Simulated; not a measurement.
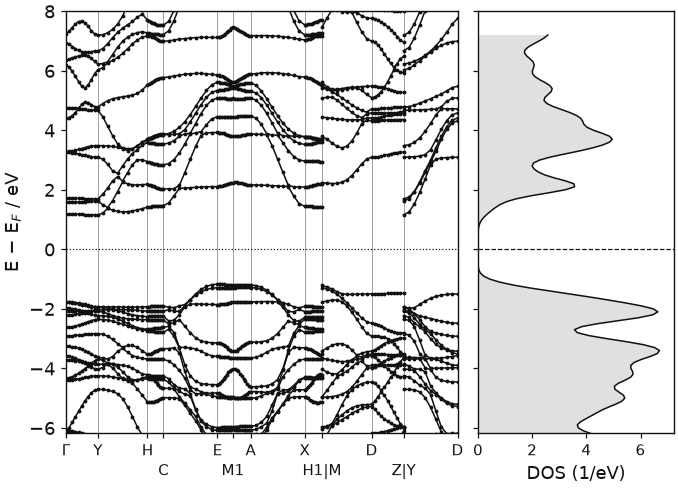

Band structure and density of states. Energies are counted from the Fermi level. The DOS curve is built from the levels of the k mesh with Gaussians 0.55 eV wide, which also blur the band edges; ripples of that width can come from the mesh.

System: Ta₂O₅, space group P2/m (No. 10), 7 atoms in the cell.

```xyz
7
Lattice="3.8414 0.0000 0.0000 0.0000 3.8627 0.0000 -1.8189 0.0000 6.5290" Properties=species:S:1:pos:R:3 pbc="T T T"
Ta    0.9667    0.0000    1.3625
Ta    1.0558    0.0000    5.1665
O     1.0112    0.0000    3.2645
O     2.8771    0.0000    0.8447
O    -0.8547    0.0000    5.6843
O     0.9311    1.9314    1.3167
O     1.0914    1.9314    5.2123
```

Method: RPBE, built-in PAW, no spin polarisation, no spin-orbit coupling, 7×7×4 k mesh, 420 eV cutoff, Fermi-Dirac smearing of 0.05 eV.

> Metal, semiconductor or insulator, and what is the gap?

The material is gapped. The gap along this path is 2.33 eV and indirect, from the valence-band top at E to the conduction-band bottom at Y; the smallest direct gap is 2.96 eV, at Γ. At Γ the lowest conduction band lies only 0.04 eV higher. At A the top valence band lies only 0.03 eV lower.

> What are the direct gaps at X, E and H?

The direct gaps are 3.36 eV at X, 3.28 eV at E and 3.34 eV at H.

> How much do the top valence band and the lowest conduction band disperse along the path?

The top valence band spans 0.8 eV and the lowest conduction band 2.1 eV.

> How many bands meet at the valence-band top?

The top valence level at E is a single band, not degenerate (spin aside). The next level lies only 0.12 eV lower.

Spin-orbit coupling is left out, which matters for Ta. The PAW data sets were made with another functional. LDA, GGA and most meta-GGA functionals understate gaps. The cell is at 8 GPa in this functional. The cell comes from a database of computed structures, and whether it is the stable form of this composition wasn't checked. In reduced coordinates of the cell that was run, Y is (0, 0, 0.5), H is (−0.457, 0, 0.716), C is (−0.5, 0, 0.5), E is (−0.5, 0.5, 0.5), M1 is (−0.543, 0.5, 0.284), A is (−0.5, 0.5, 0), X is (−0.5, 0, 0), H1 is (−0.543, 0, 0.284), M is (−0.457, 0.5, 0.716), D is (0, 0.5, 0.5) and Z is (0, 0.5, 0).

Run time: a run of the RPBE band structure behind this (7 atoms in its input) took 8.1 s of wall time on 4 threads of Arm Neoverse V2, with a peak memory of 0.51 GiB. The command was `dft run input.yaml --threads 4 --pin off --max-ram 11264MiB --backend cpu --events-out ev --progress --plain --runs-dir out`. The host was shared, and the program was a development build.
